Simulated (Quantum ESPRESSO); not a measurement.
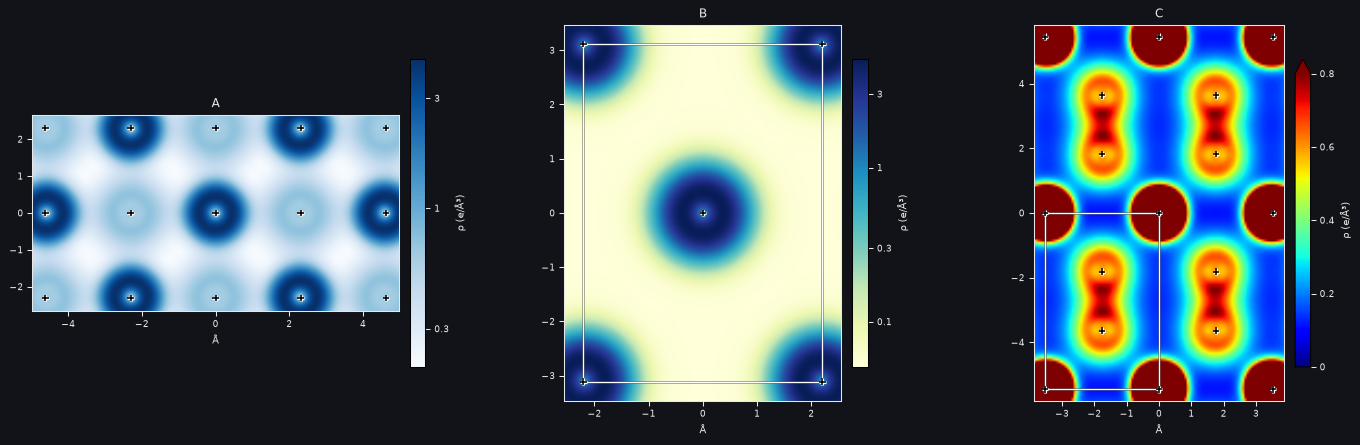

The valence electron density of 3 systems, each on a plane through atoms (crosses mark nuclei in the plane).

Computed with Quantum ESPRESSO 7.5, Kohn-Sham DFT of a periodic cell, PBE, SSSP 1.3 efficiency PBE.

System 1: Ca, the (011) plane of the conventional cell. Space group I4/mmm; a cell that goes back to a database of computed crystals (as listed there, or changed since), not necessarily the ambient phase.

```
Ca
1.0
     4.41041    0.00000    0.00000
     0.00000    4.41041    0.00000
     0.00000    0.00000    4.39223
Ca
2
Direct
  0.00000 0.00000 0.50000
  0.50000 0.50000 0.00000
```

System 2: ScB$_{2}$, the (110) plane of the conventional cell. Space group P6/mmm.

```
Sc B
1.0
     3.15000    0.00000    0.00000
    -1.57500    2.72798    0.00000
     0.00000    0.00000    3.52000
Sc B
1 2
Direct
  0.00000 0.00000 0.00000
  0.66667 0.33333 0.50000
  0.33333 0.66667 0.50000
```

System 3: HfB, the (010) plane of the conventional cell. Space group Fm-3m; computed pressure about 31 GPa in this cell.

### Which map belongs to which system?

Panel A is system 3, HfB: the plane holds Hf and B. Hf–B (2.31 Å): ρ is about 0.47 e/Å³ halfway. Panel B is system 1, Ca: the plane holds Ca. Ca–Ca (3.81 Å): ρ at the midpoint is about 0.05 e/Å³. Panel C is system 2, ScB$_{2}$: the plane holds Sc and B. B–B (1.82 Å): ρ is about 0.75 e/Å³ halfway.

Run times: 3 timed runs behind this (PBE single point) took 15 to 35 s of wall time each, on one thread of various AMD EPYC, Arm Neoverse and Intel Xeon processors. The hosts were shared with other jobs, which can slow a run.
